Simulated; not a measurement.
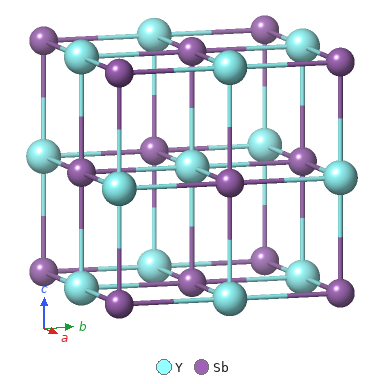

System: YSb, space group Fm-3m (No. 225). The picture shows the conventional cell.

Structure:
```
CELL_PARAMETERS angstrom
0.00000 3.10579 3.10579
3.10579 0.00000 3.10579
3.10579 3.10579 0.00000
ATOMIC_POSITIONS crystal
Y 0.50000 0.50000 0.50000
Sb 0.00000 0.00000 0.00000
```

Method: periodic Kohn-Sham DFT of a crystal at fixed atoms, scaled to the stated factor times the given cell; pressure positive in compression. Level: PBE.

- method: frozen-core PAW
- relativity: scalar
- k mesh: 10×10×10
- occupations: Fermi–Dirac
- smearing width: 0.05 eV
- wave cutoff: 420 eV
- PAW set: soft_2

V(given) is 29.96 Å³/atom.

What does the calculation give for the pressure against V/V(given)? The V/V(given) takes the values 0.941, 0.970, 1.000, 1.030, 1.060.

The pressure falls from 3.887 GPa at V/V(given) 0.941 to −3.265 GPa at 1.060, and changes sign near 0.997. The volume at zero pressure from a fit of the pressures is 29.9 Å³/atom. The bulk modulus from that fit is 60.2 GPa.

| V/V(given) | pressure (GPa) |
| --- | --- |
| 0.941 | 3.887 |
| 0.970 | 1.700 |
| 1.000 | −0.210 |
| 1.030 | −1.852 |
| 1.060 | −3.265 |

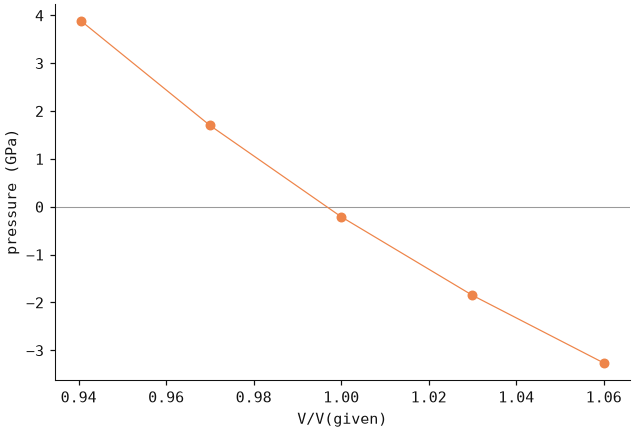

Caveats: no spin-orbit coupling on heavy atoms.

Timing: 5 timed runs behind this (inputs of 2 atoms) needed 3.8 to 13 s of wall time each (median 4.3 s), on one thread (processor not recorded). The program was a development build.
